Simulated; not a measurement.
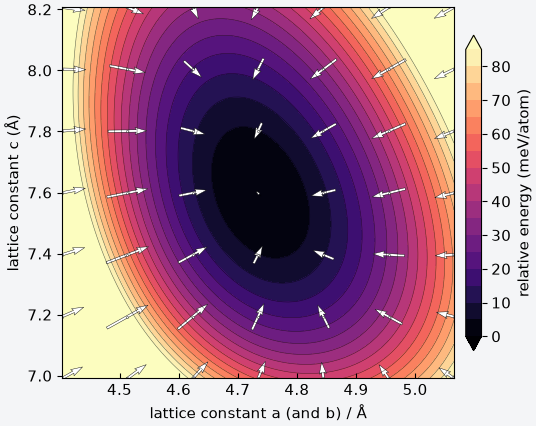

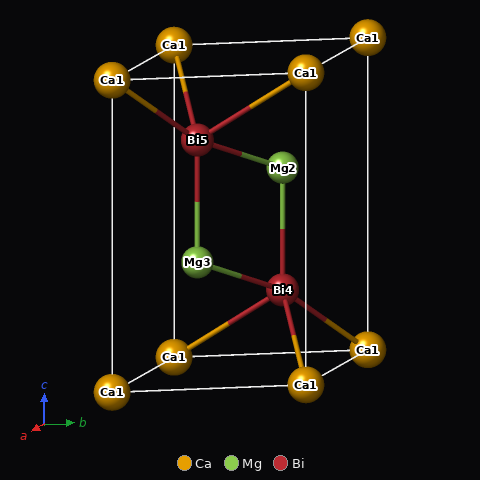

Energy landscape of CaMg₂Bi₂ (P-3m1, No. 164; 5 atoms in the cell). 
- The energy is mapped over the lattice constants a and c of the conventional cell.
- First axis: lattice constant a (and b). Second axis: lattice constant c.
- Nothing is relaxed (fractional coordinates fixed).
- The scan uses a 7 × 7 grid.
- Points are written as (first, second).
- Energies: meV/atom, counted from the lowest grid point.
- The band gap closes in part of the range.
- The calculation used DFT PBEsol, scalar-relativistic, plane waves, PAW. Settings: cutoff 520 eV, k-mesh 9×9×6 in the order of the run's cell vectors, fermi-dirac smearing 0.2 eV, no spin polarisation.

Drawn: filled contours, dots at the grid points, arrows along the force (downhill), their lengths compressed, one colour for all values above the top of the scale. Between grid points the surface is interpolated. The second picture is the structure at the lowest point

> Describe this landscape.

The lowest grid point is at (4.734 Å, 7.599 Å). No other kind of well shows on this grid. The highest grid point, (4.403 Å, 6.991 Å), lies 224 meV/atom above the lowest. Round the minimum the valley is somewhat tilted: raising lattice constant a (and b) shifts the best value of lattice constant c downwards (coupling k₁₂/√(k₁₁k₂₂) about 0.3).

The values on the grid:

```csv
"lattice constant c ↓, lattice constant a (and b) →",4.403,4.513,4.624,4.734,4.845,4.955,5.066
8.207,102,55,35,37,57,92,140
8.004,97,45,20,18,35,67,111
7.801,99,41,11,5,18,47,89
7.599,111,46,11,0,9,34,73
7.396,134,62,21,5,10,31,66
7.194,171,92,44,22,22,39,69
6.991,224,137,82,54,48,60,86
```

Time for the 49 points that were run: 16 min on 1 thread of Arm Neoverse V2, with other jobs on the host.
